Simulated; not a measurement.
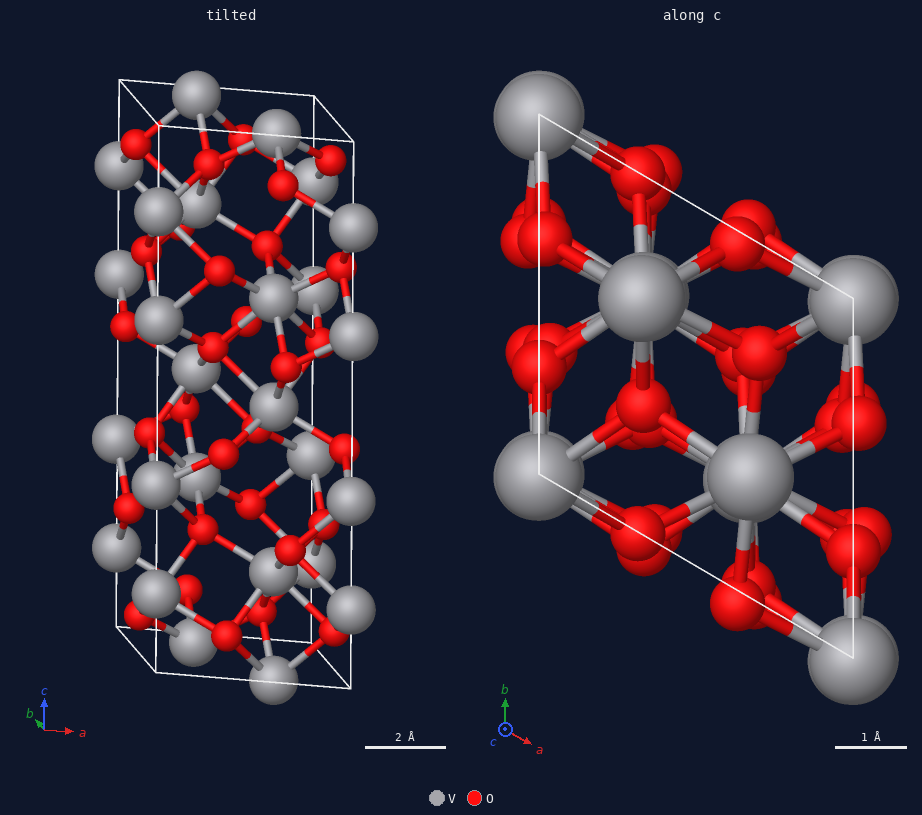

We look at a ball-and-stick model of the crystal slightly off an axis and along the c axis. The edges of the drawn cell (a repeat of the simulation cell) are marked. Cell: a = 5.167 Å, b = 5.104 Å, c = 14.167 Å, α = 91.52°, β = 89.40°, γ = 120.38°.

State composition, symmetry and coordination.

The material is V2O3. Strictly the space group is P-1 (No. 2, within 0.01 Å). It is a distorted form of a rhombohedral (trigonal R) structure, space group R-3c (No. 167) within 0.45 Å: corundum. Cell content 12 V, 18 O; Z = 6. Each V atom is coordinated by six O in a distorted octahedral arrangement at about 2.0 to 2.2 Å. About every O there are four V at about 2.0 to 2.2 Å. Not all metal-metal contacts are counted. The bonds build a three-dimensional framework.

Its origin is a structure listed in the Materials Project. Earlier steps of the study may have refined or changed the cell and positions. It was run through an electronic-structure code as a DFT input.

At this level of theory the cell isn't at rest (stretched, at -10 GPa), so its distances can differ from those at equilibrium, the more so the softer the solid.

Cost: the PBE single point behind this (10 atoms in its input) took 43 s (wall time) on 4 threads of Arm Neoverse V1, with a peak memory of 0.73 GiB. Command: `dft run input.yaml --threads 4 --pin off --max-ram 10240MiB --backend cpu --events-out ev --progress --plain --runs-dir out`. The host was shared with other jobs. The program was a development build.
